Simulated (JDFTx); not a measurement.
**BN: single-point calculation**

System: BN (2 atoms in the cell).
Method: Kohn-Sham DFT of a periodic cell, PBE, PseudoDojo-SR-PBE-0.5-standard, no spin polarisation (JDFTx 1.7.0 (patched build)).

The structure derives from a Materials Project entry. It belongs to a series of runs on one base structure; here: atoms moved at random by about 0.05 A.

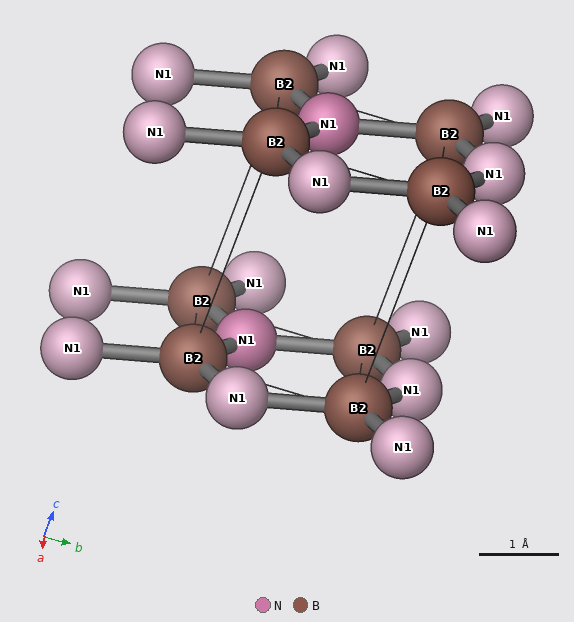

Fig. 1: The structure as given in the input (ball-and-stick view of the reduced cell, seen at an oblique angle; neighbours outside the cell are drawn fainter; atoms are numbered from 1 in the order of the input). Near neighbours in the crystal (not all of them lie inside the picture): N has 3 B at 1.38 to 1.54 Å; B has 3 N at 1.38 to 1.54 Å.

**Input**
```
lattice \
    2.3642775188    -2.3642775188     0.0000000000 \
    1.3650162619     1.3650162619    -2.7300325238 \
    6.3739222586     6.3739222586     6.3739222586
coords-type Lattice
ion N      0.6913950000     0.6601140000     0.6460690000 1
ion B     -0.0137900000     0.0128690000     0.0161470000 1

ion-species pseudo/N.upf
ion-species pseudo/B.upf
elec-cutoff 42 336
elec-ex-corr gga-PBE
kpoint-folding 12 12 12
elec-smearing Fermi 0.0018374661
elec-n-bands 9
electronic-SCF nIterations 100 energyDiffThreshold 1e-09
electronic-minimize nIterations 30 energyDiffThreshold 1e-7
converge-empty-states yes
forces-output-coords Cartesian

dump-name run.$VAR
dump End Ecomponents EigStats BandEigs Kpoints Forces Stress ElecDensity Dtot KEdensity
```

Run as:
```bash
jdftx -c 1 -i BN.in -o BN.out
```

**Log**
```
*************** JDFTx 1.7.0 (patched build) ***************

Input parsed successfully to the following command list (including defaults):
[... the input with its defaults ...]

---------- Setting up symmetries ----------

Non-trivial transmission matrix:
[   1   0   0  ]
[  -1   1   0  ]
[   0  -1   1  ]
with reduced lattice vectors:
[      4.728555     -2.364278      0.000000  ]
[      0.000000      4.095049     -2.730033  ]
[      0.000000      0.000000      6.373922  ]

Found 12 point-group symmetries of the bravais lattice
Found 1 space-group symmetries with basis
Applied RMS atom displacement 0 bohrs to make symmetries exact.

---------- Initializing the Grid ----------
R =
[      2.36428     -2.36428            0  ]
[      1.36502      1.36502     -2.73003  ]
[      6.37392      6.37392      6.37392  ]
unit cell volume = 123.422
G =
[    1.32877   0.767169   0.328588  ]
[   -1.32877   0.767169   0.328588  ]
[ -3.29295e-17   -1.53434   0.328588  ]
Minimum fftbox size, Smin = [  60  60  60  ]
Chosen fftbox size, S = [  60  60  60  ]

---------- Initializing tighter grid for wavefunction operations ----------
R =
[      2.36428     -2.36428            0  ]
[      1.36502      1.36502     -2.73003  ]
[      6.37392      6.37392      6.37392  ]
unit cell volume = 123.422
G =
[    1.32877   0.767169   0.328588  ]
[   -1.32877   0.767169   0.328588  ]
[ -3.29295e-17   -1.53434   0.328588  ]
Minimum fftbox size, Smin = [  44  44  44  ]
Chosen fftbox size, S = [  48  48  48  ]

---------- Exchange Correlation functional ----------
Initalized PBE GGA exchange.
Initalized PBE GGA correlation.

---------- Setting up pseudopotentials ----------
Width of ionic core gaussian charges (only for fluid interactions / plotting) set to 0

Reading pseudopotential file 'pseudo/N.upf':
  'N' pseudopotential, 'PBE' functional
  Generated using ONCVPSP code by D. R. Hamann
  5 valence electrons, 2 orbitals, 4 projectors, 1001 radial grid points, with lMax = 1
    2S    l: 0   occupation:  2.0   eigenvalue: -0.682907
    2P    l: 1   occupation:  3.0   eigenvalue: -0.260548
  Core radius for overlap checks: 1.31 bohrs.

Reading pseudopotential file 'pseudo/B.upf':
  'B' pseudopotential, 'PBE' functional
  Generated using ONCVPSP code by D. R. Hamann
  3 valence electrons, 2 orbitals, 4 projectors, 1001 radial grid points, with lMax = 1
    2S    l: 0   occupation:  2.0   eigenvalue: -0.347027
    2P    l: 1   occupation:  1.0   eigenvalue: -0.132548
  Core radius for overlap checks: 1.18 bohrs.

Initialized 2 species with 2 total atoms.

Folded 1 k-points by 12x12x12 to 1728 k-points.

---------- Setting up k-points, bands, fillings ----------
Adding inversion symmetry to k-mesh for non-inversion-symmetric unit cell.
Reduced to 868 k-points under symmetry.
Computing the number of bands and number of electrons
Calculating initial fillings.
nElectrons:   8.000000   nBands: 9   nStates: 868

----- Setting up reduced wavefunction bases (one per k-point) -----
average nbasis = 1604.730 , ideal nbasis = 1604.583

---------- Setting up ewald sum ----------
Optimum gaussian width for ewald sums = 1.872795 bohr.
Real space sum over 2197 unit cells with max indices [  6  6  6  ]
Reciprocal space sum over 3375 terms with max indices [  7  7  7  ]

---------- Allocating electronic variables ----------
Initializing wave functions:  linear combination of atomic orbitals
Note: number of bands (9) exceeds available atomic orbitals (8)
N pseudo-atom occupations:   s ( 2 )  p ( 3 )
B pseudo-atom occupations:   s ( 2 )  p ( 1 )
	FillingsUpdate:  mu: +0.282762089  nElectrons: 8.000000
LCAOMinimize: Iter:   0  F: -12.7723212022412369  |grad|_K:  1.776e-03  alpha:  1.000e+00
	FillingsUpdate:  mu: +0.216401899  nElectrons: 8.000000
LCAOMinimize: Iter:   1  F: -12.8206378494985174  |grad|_K:  2.036e-04  alpha:  3.746e-01  linmin: -5.997e-01  cgtest:  9.436e-01
LCAOMinimize: Encountered beta<0, resetting CG.
[... 6 lines of inner loops ...]
LCAOMinimize: Iter:   4  F: -12.8212708440363308  |grad|_K:  3.908e-07  alpha:  5.332e-01  linmin:  2.595e-05  cgtest: -6.348e-05
	FillingsUpdate:  mu: +0.205145270  nElectrons: 8.000000
LCAOMinimize: Iter:   5  F: -12.8212708474561037  |grad|_K:  2.211e-08  alpha:  6.371e-01  linmin: -6.868e-05  cgtest:  4.084e-04
LCAOMinimize: Converged (|Delta F|<1.000000e-06 for 2 iters).

-------- Electronic minimization -----------
Will mix electronic density at each iteration.
	FillingsUpdate:  mu: +0.205145270  nElectrons: 8.000000
	FillingsUpdate:  mu: +0.196223321  nElectrons: 8.000000
SCF: Cycle:  0   F: -12.903641135535787   dF: -8.237e-02   |Residual|: 9.589e-02   |deigs|: 1.174e-01
	FillingsUpdate:  mu: +0.204477389  nElectrons: 8.000000
SCF: Cycle:  1   F: -12.906247647698583   dF: -2.607e-03   |Residual|: 5.018e-02   |deigs|: 1.702e-02
	FillingsUpdate:  mu: +0.212742892  nElectrons: 8.000000
SCF: Cycle:  2   F: -12.907291705708964   dF: -1.044e-03   |Residual|: 7.059e-03   |deigs|: 1.540e-02
	FillingsUpdate:  mu: +0.213219898  nElectrons: 8.000000
SCF: Cycle:  3   F: -12.907304398880390   dF: -1.269e-05   |Residual|: 3.400e-03   |deigs|: 1.338e-03
	FillingsUpdate:  mu: +0.214136378  nElectrons: 8.000000
SCF: Cycle:  4   F: -12.907310354046803   dF: -5.955e-06   |Residual|: 8.549e-04   |deigs|: 1.401e-03
	FillingsUpdate:  mu: +0.214320747  nElectrons: 8.000000
SCF: Cycle:  5   F: -12.907311063297458   dF: -7.093e-07   |Residual|: 4.179e-04   |deigs|: 3.494e-04
	FillingsUpdate:  mu: +0.214352209  nElectrons: 8.000000
SCF: Cycle:  6   F: -12.907311187995912   dF: -1.247e-07   |Residual|: 7.267e-05   |deigs|: 1.729e-04
	FillingsUpdate:  mu: +0.214360337  nElectrons: 8.000000
SCF: Cycle:  7   F: -12.907311208230009   dF: -2.023e-08   |Residual|: 2.832e-05   |deigs|: 1.490e-04
	FillingsUpdate:  mu: +0.214362181  nElectrons: 8.000000
SCF: Cycle:  8   F: -12.907311214152758   dF: -5.923e-09   |Residual|: 1.860e-05   |deigs|: 1.614e-04
	FillingsUpdate:  mu: +0.214360481  nElectrons: 8.000000
SCF: Cycle:  9   F: -12.907311215470365   dF: -1.318e-09   |Residual|: 8.444e-06   |deigs|: 1.317e-04
	FillingsUpdate:  mu: +0.214359696  nElectrons: 8.000000
SCF: Cycle: 10   F: -12.907311215900823   dF: -4.305e-10   |Residual|: 2.057e-06   |deigs|: 1.946e-04
	FillingsUpdate:  mu: +0.214359498  nElectrons: 8.000000
SCF: Cycle: 11   F: -12.907311215983928   dF: -8.311e-11   |Residual|: 9.018e-07   |deigs|: 1.232e-04
SCF: Converged (|Delta E|<1.000000e-09 for 2 iters).

Setting wave functions to eigenvectors of Hamiltonian
Converging empty states (this may take a while):
EmptyStates: None of the convergence criteria satisfied.
|deigs|: 7.803e-04

# Stress tensor in Cartesian coordinates [Eh/a0^3]:
[ -3.08759e-05  0.000235349 -4.45247e-05  ]
[  0.000235349 -0.000549251 -5.05331e-05  ]
[ -4.45247e-05 -5.05331e-05 -6.81941e-05  ]

# Ionic positions in lattice coordinates:
ion N   0.691395000000000   0.660114000000000   0.646069000000000 1
ion B  -0.013790000000000   0.012869000000000   0.016147000000000 1

# Forces in Cartesian coordinates:
force N  -0.046545853604879  -0.053400882407064   0.014588799889526 1
force B   0.046545170122920   0.053400120058162  -0.014589311651188 1

# Energy components:
   Eewald =       -8.9957832640118127
       EH =        4.2284390529459186
     Eloc =      -12.6073005305572128
      Enl =       -1.0712631920584814
      Exc =       -4.3401294259752685
 Exc_core =        0.4926730132389940
       KE =        9.3860531304339450
-------------------------------------
     Etot =      -12.9073112159839187
       TS =        0.0000000000000095
-------------------------------------
        F =      -12.9073112159839276

IonicMinimize: Iter:   0  F: -12.907311215983928  |grad|_K:  4.176e-02
IonicMinimize: None of the convergence criteria satisfied after 0 iterations.

#--- Lowdin population analysis ---
# oxidation-state N -0.388
# oxidation-state B +0.444

Dumping 'run.eigStats' ...
	eMin: -0.485272 at state 0 ( [ +0.000000 +0.000000 +0.000000 ] spin 0 )
	HOMO: +0.168100 at state 39 ( [ +0.000000 +0.250000 -0.333333 ] spin 0 )
	mu  : +0.214359
	LUMO: +0.305899 at state 861 ( [ +0.500000 +0.500000 +0.000000 ] spin 0 )
	eMax: +0.937954 at state 407 ( [ +0.250000 +0.250000 -0.250000 ] spin 0 )
	HOMO-LUMO gap: +0.137799
	Optical gap  : +0.169580 at state 734 ( [ +0.416667 -0.416667 +0.000000 ] spin 0 )
WARNING: the last solve of the electrons (or of bands or displaced states from it) ended unconverged.
Done!
```

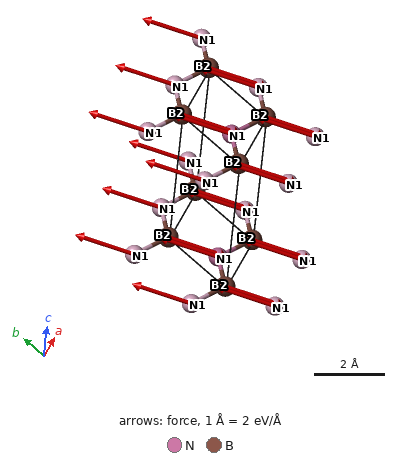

Fig. 2: Forces on the atoms as red arrows (ball-and-stick view of the reduced cell, seen at an oblique angle; neighbours outside the cell are drawn fainter; atoms are numbered from 1 in the order of the input). The largest act on N1 (3.72 eV/Å); B2 (3.72 eV/Å). The geometry is not a stationary point of this energy.

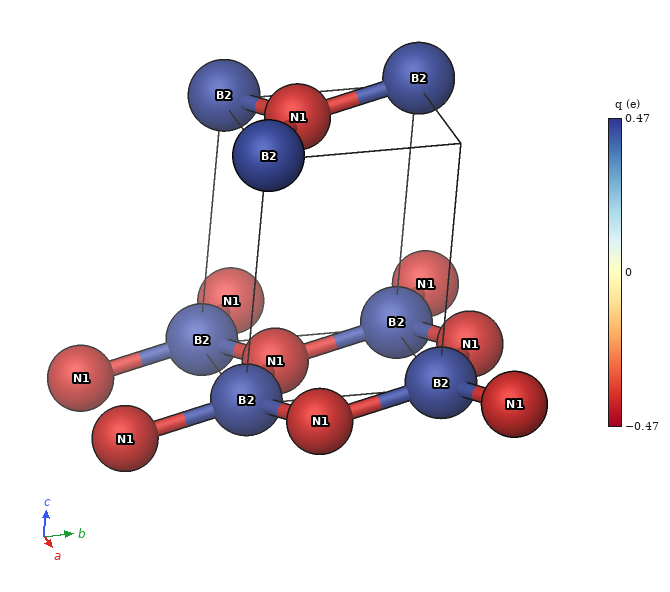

Fig. 3: Löwdin charges, as the colour of each atom (ball-and-stick view of the reduced cell, seen slightly off an axis; bonded neighbours outside the cell are drawn too; atoms are numbered from 1 in the order of the input). By element: N −0.39 and B +0.44 e.

**Results in brief**

- outcome: converged
- space group (tolerance 0.01 Å): P1 (1)
- electrons treated: 8
- free energy: −351.2258 eV
- gap on the k-point mesh: 3.75 eV
- pressure: 6.36 GPa
- largest force (length of the vector): 3.719 eV/Å
- hardware: 1 thread of Arm Neoverse V1, 24 GiB of memory available, shared host
- wall time: 30 min
- peak memory: 0.59 GiB

**Remarks**

Notes on the run: WARNING: the last solve of the electrons (or of bands or displaced states from it) ended unconverged.
